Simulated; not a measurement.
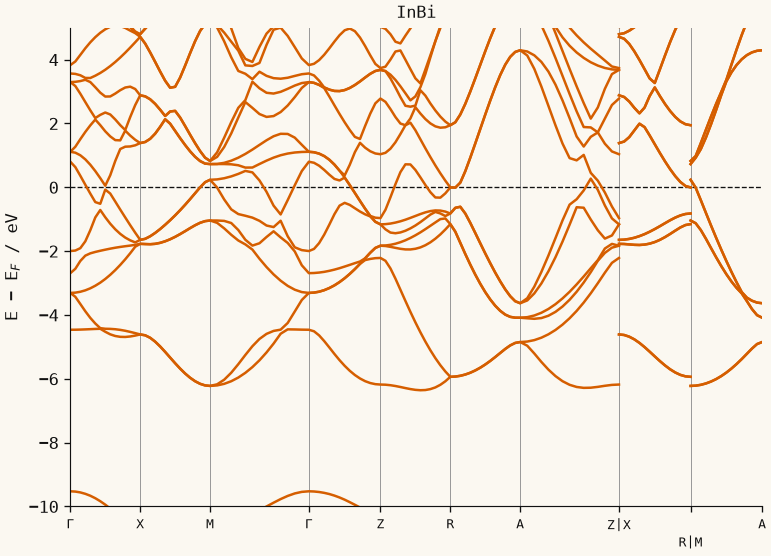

Band structure. Energies are counted from the Fermi level.

> What lattice type does the k path imply?

A primitive tetragonal lattice: the path Γ–X–M–Γ–Z–R–A–Z|X–R|M–A runs through the special points of its Brillouin zone.

The material is InBi, space group P4/nmm (No. 129), 4 atoms in the cell; a = 4.959 Å, c = 4.840 Å (tetragonal axes).

Method: PBE, NC, no spin polarisation, no spin-orbit coupling, 6×6×6 k mesh, 952 eV cutoff, Fermi-Dirac smearing of 0.05 eV.

> Metal, semiconductor or insulator?

A metal: bands cross the Fermi level along this path.

> Which levels at Z lie nearest to the Fermi level?

At Z the nearest levels lie 0.96 eV below and 1.04 eV above the Fermi level.

Spin-orbit coupling is left out, which matters for Bi and In. Bands are joined in order of energy, so crossings between the computed points show as kinks or gaps.

The PBE band structure behind this (4 atoms in its input) took 40 s of wall time on 2 threads of AMD EPYC 7B13 (Zen 3), with a peak memory of 1.1 GiB. The host was shared, so the time is rough. The program was a development build.
